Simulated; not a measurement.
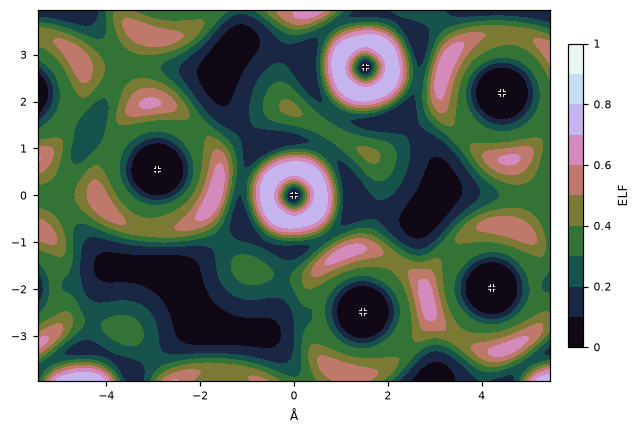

The ELF on a plane through atoms (crosses mark nuclei in the plane).

The calculation used DFT PBEsol, scalar-relativistic, plane waves, PAW.

Candidates:
A. NbSb₂, a = 10.23 Å, b = 3.62 Å, c = 8.31 Å, α = 90.00°, β = 120.03°, γ = 90.00°. Space group C2/m.
B. Ge (slab), a = 3.99 Å, b = 3.99 Å, c = 24.79 Å, α = 90.00°, β = 90.00°, γ = 120.00°. 
C. NbP₂, a = 8.82 Å, b = 3.24 Å, c = 7.49 Å, α = 90.00°, β = 118.94°, γ = 90.00°. Space group C2/m; a cell that goes back to a database of computed crystals (as listed there, or changed since), not necessarily the ambient phase.

> Which system is this?

Candidate A: NbSb₂ on the (010) plane of the conventional cell, which holds Nb and Sb. Sb–Sb (2.79 Å): the ELF peaks at about 0.65 between the atoms. Nb–Sb (2.89 Å): the ELF peaks at about 0.65 between the atoms.

Timing: 3 timed runs behind this (PBEsol cell relaxation; inputs of 2 to 6 atoms) needed 3.8 s to 2.6 min of wall time each, on 1 to 4 threads of various AMD EPYC and Intel Xeon processors. The hosts were shared, and the program was a development build.
